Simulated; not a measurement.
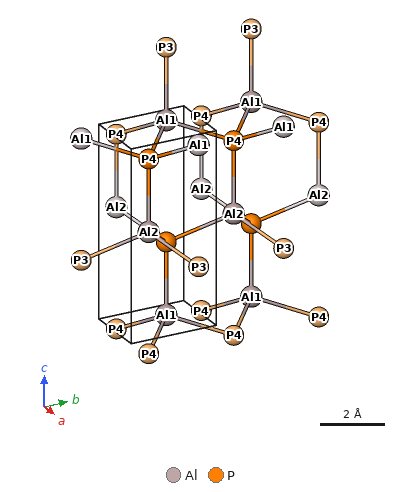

The structure (ball-and-stick view of the cell of the calculation, repeated 1 × 2 × 1, seen slightly off an axis; neighbours outside the cell are drawn fainter; atoms are numbered from 1 in the order of the input).

## AlP: single-point calculation

AlP (P6₃mc, 4 atoms in the cell), computed with DFT, PBE, dispersion d3bj, plane waves, PAW, PAW set soft_1, no spin polarisation.

The structure derives from a Materials Project entry. Figures and captions count atoms from 1; the log counts them from 0 in places.

Input
```yaml
crystal:
  lattice:
    - [3.8475821567, 0.0, 0.0]
    - [-1.9237910784, 3.3321038908, 0.0]
    - [0.0, 0.0, 6.3202769594]
  atoms:
    - { symbol: Al, position: [0.3333333333, 0.6666666667, 0.0001857336] }
    - { symbol: Al, position: [0.6666666667, 0.3333333333, 0.5001857336] }
    - { symbol: P, position: [0.3333333333, 0.6666666667, 0.3748142664] }
    - { symbol: P, position: [0.6666666667, 0.3333333333, 0.8748142664] }
  symmetry: { detect: false }
kpoints:
  mp_grid: { grid: [9, 9, 4] }
hamiltonian:
  xc: pbe
  pseudopotentials: { kind: paw, paw: { folder: soft_1 } }
  dispersion: d3bj
scf:
  occupations: { method: gaussian, width: 0.02 }
  mixing: { preconditioner: ldos }
output:
  forces: true
  eigenvalues: true
  stress: true
```

Run on 1 thread of Intel Xeon (Emerald Rapids), 12 GiB of memory available, shared host.

Launched with:
```bash
dft run input.yaml --threads 1 --pin off --max-ram 3072MiB --backend cpu --events-out ev --progress --plain --runs-dir out
```

Log
```
Engine: dft, x86_64-unknown-linux-gnu
Pseudopotentials: kind: paw
Pseudopotential: Al, paw, valence charge 3, recommended cutoff 420 eV (normal), [file]
Pseudopotential: P, paw, valence charge 5, recommended cutoff 420 eV (normal), [file]
Functional definition: PBE
  parameter kappa = 0.804
  parameter beta = 0.06672455060314922
  exchange = pbe_x(kappa = kappa, mu = beta*pi^2/3)
  correlation = pbe_c(beta = beta)
Crystal: 4 atoms, lattice volume = 81.029 Å³
Basis set: ecut = 420 eV, 1593 PW (Γ), exchange–correlation on 54×54×90 points (8 copies of the dense FFT grid, shifted against one another)
Bands: 12, of which v1, the nominal top of the filled ones, is band 8 counted from 1 (7 counted from 0)
Symmetry: 1 space group operations
k-points: 163 of 324 (time reversal used)
Non-local potential: Al, projectors of the file, l = 0: 2, l = 1: 2, l = 2: 1
Non-local potential: P, projectors of the file, l = 0: 2, l = 1: 2, l = 2: 1
PAW form: soft (Blöchl's): semilocal exchange-correlation on the pseudo side does not see the compensation charge
PAW one-centre angular grid: Al, 110 points (default); XC on 64 Gauss nodes
PAW one-centre angular grid: P, 110 points (default); XC on 64 Gauss nodes
Initial density: superposition of atomic densities (chi_scale 0.1, normalization cell, long waves kept (reshape's long-wave potential 0.00 eV rms))
Initial wavefunctions: pseudopotential atomic-orbital guess
Functional: x = pbe(κ = 0.804, μ = 0.2195149727645171), c = pbe(β = 0.06672455060314922)
SCF iter   1: F=—  HF=-2590.656267 eV  |F-HF|=—  |Δ(HF+E_count)|=         —  Δρ=4.50e-2  dr2=2.13e0  ethr=3.10e-3  ⟨swp⟩=7.2  Hψ=15807  notcnv=0
SCF iter   2: F=—  HF=-2590.585469 eV  |F-HF|=—  |Δ(HF+E_count)|=   7.08e-2  Δρ=3.05e-2  dr2=1.33e0  ethr=3.10e-3  ⟨swp⟩=3.0  Hψ=5868  notcnv=0
SCF iter   3: F=—  HF=-2590.102108 eV  |F-HF|=—  |Δ(HF+E_count)|=   4.83e-1  Δρ=4.55e-3  dr2=3.03e-2  ethr=3.10e-3  ⟨swp⟩=3.2  Hψ=4700  notcnv=0  defer=6
SCF iter   4: F=—  HF=-2590.091770 eV  |F-HF|=—  |Δ(HF+E_count)|=   1.03e-2  Δρ=6.02e-4  dr2=4.00e-4  ethr=1.89e-4  ⟨swp⟩=2.6  Hψ=4588  notcnv=0
SCF iter   5: F=—  HF=-2590.091776 eV  |F-HF|=—  |Δ(HF+E_count)|=   6.15e-6  Δρ=6.12e-5  dr2=3.97e-6  ethr=2.50e-6  ⟨swp⟩=2.2  Hψ=3367  notcnv=0
SCF iter   6: F=—  HF=-2590.091790 eV  |F-HF|=—  |Δ(HF+E_count)|=   1.38e-5  Δρ=1.90e-5  dr2=6.09e-7  ethr=2.48e-8  ⟨swp⟩=2.2  Hψ=3260  notcnv=0
SCF iter   7: F=—  HF=-2590.091790 eV  |F-HF|=—  |Δ(HF+E_count)|=   2.35e-7  Δρ=1.40e-5  dr2=9.94e-7  ethr=6.25e-10  ⟨swp⟩=8.1  Hψ=11842  notcnv=0
SCF iter   8: F=-2590.091790 eV  HF=-2590.091790 eV  |F-HF|=2.57e-8  |Δ(HF+E_count)|=   2.24e-7  Δρ=2.62e-6  dr2=2.94e-8  ethr=6.25e-10  ⟨swp⟩=4.0  Hψ=8541  notcnv=0
SCF 1 converged in 8 iterations: F = -2590.091790 eV  dr2 = 2.94e-8
  greatest PAW one-centre occupation: 0.773 electrons in one spin orbital (limit 2), on the P atom at site 3 (counted from 0), in its partial waves of l = 0
```

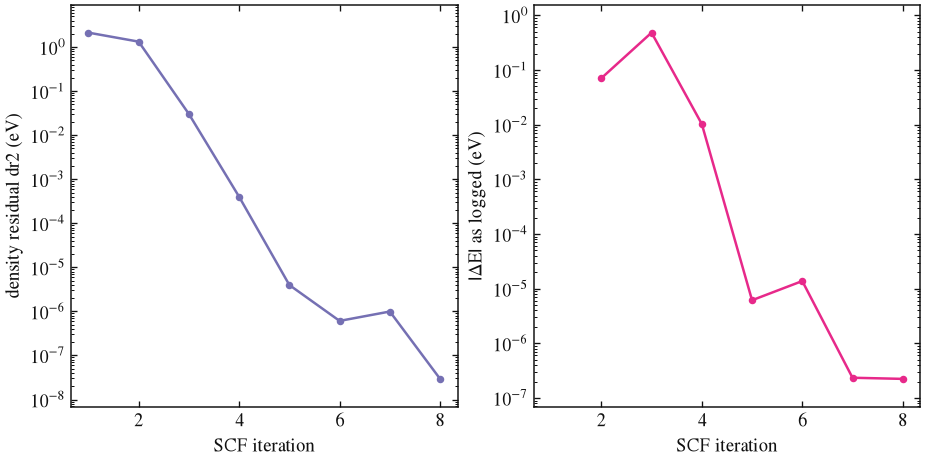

Convergence of the self-consistent field: density residual dr2 and size of the energy change against the SCF iteration. The residual falls almost steadily, with no more than small rises.

```
SCF converged after 8 iterations
Free energy (F): -2590.091790 eV
Harris-Foulkes:  -2590.091790 eV  (|F-HF|=2.57e-8)
Internal energy: -2590.091790 eV  (E = F + TS)
E sigma→0 (E₀):  -2590.091790 eV
Fermi energy:    6.168460 eV
--- Per-component energies (eV) ---
  E_band       = 10.001547
  E_kinetic    = 184.795337
  E_local      = -157.299256  (includes V_loc(G=0)·N_el)
  E_nonlocal   = 85.323654
  E_hartree    = 50.598632
  E_xc         = -222.091733
  E_vxc        = -181.436472  (∫ρ·V_xc dr)
  E_paw        = -2055.525086  (= ΣΔE_a)
  E_vpaw       = -22.579281  (= ΣTr[D̂ρ^β])
  E_aug_tail   = -0.000004  (compensation charges beyond the density's cutoff)
  E_ewald      = -474.657367
  E_disp       = -1.235965  (pairwise vdW)
  E_smearing   = -0.000000  (= −TS)
  E_closure    = 0.000000  (closes the sum)
  Σ components = -2590.091790   (vs F -2590.091790, Δ=0.00e0)
--- Forces (eV/Å), atoms counted from 1 ---
  atom   1  Al     0.00000000    -0.00000037    -0.00002139
  atom   2  Al     0.00000001     0.00000033     0.00013649
  atom   3  P      0.00000003     0.00000198     0.00004036
  atom   4  P     -0.00000004    -0.00000189    -0.00015774
  max |Σ_I F_I| component: 2.29e-6 eV/Å
--- Stress (GPa, compression-positive) ---
       -0.001020      -0.000000      -0.000000
       -0.000000      -0.001034      -0.000000
       -0.000000      -0.000000       0.011064
  P = ⅓ Tr σ = 0.0030 GPa (0.030 kbar)
--- Band table (eV; the first three rows and the last of 163) ---
  k-point 0: bands = ["-6.4603", "-4.7709", "-0.4837", "4.2475", "4.2475", "5.0564", "5.1807", "5.1807", "7.6362", "8.5403", "9.4350", "9.4350"]
  k-point 1: bands = ["-6.2870", "-5.1431", "0.2299", "3.8271", "4.3631", "4.3631", "5.0181", "5.0181", "7.8525", "9.1736", "9.5412", "9.5412"]
  k-point 2: bands = ["-5.7991", "-5.7991", "1.8737", "1.8737", "4.6675", "4.6675", "4.6676", "4.6676", "8.4604", "8.4605", "9.9445", "9.9445"]
  k-point 162: bands = ["-4.9689", "-4.2456", "-0.1073", "0.7191", "2.1172", "2.7765", "3.6032", "3.9875", "7.8873", "8.4206", "9.3813", "9.9827"]
```

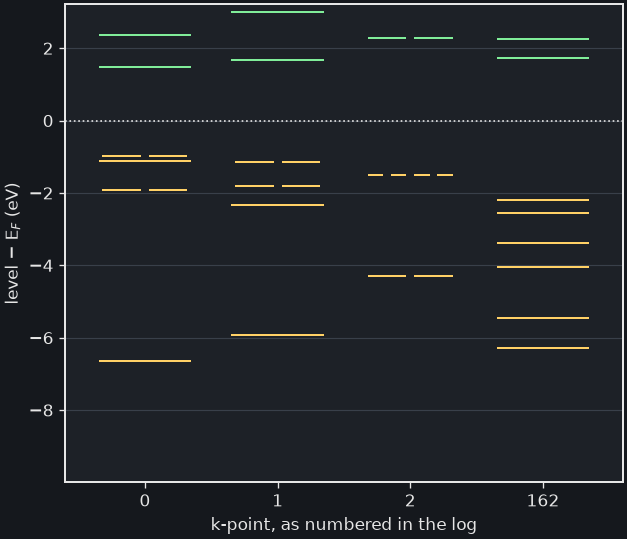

Kohn–Sham levels near the Fermi level (dotted) at the few k-points that the log prints; levels within 0.02 eV of each other stand side by side. Among these points the highest filled and lowest empty levels are 2.46 eV apart; the gap on the full mesh, 1.98 eV, has an edge at a point that isn't printed.

Key numbers

| quantity | value |
| --- | --- |
| outcome | converged |
| space group (tolerance 0.01 Å) | P6₃mc (186) |
| electrons treated | 16 |
| free energy | −2590.0918 eV |
| Fermi energy | 6.168 eV |
| gap on the k-point mesh | 1.98 eV |
| pressure | 0.00 GPa |
| largest force (length of the vector) | under 0.001 eV/Å |
| wall time | 12 s |
| peak memory | 0.52 GiB |

Notes

Settings chosen away from the usual ones: crystal.symmetry set to {"detect": false}; scf.mixing.preconditioner set to ldos; basis.ecutwfc removed.
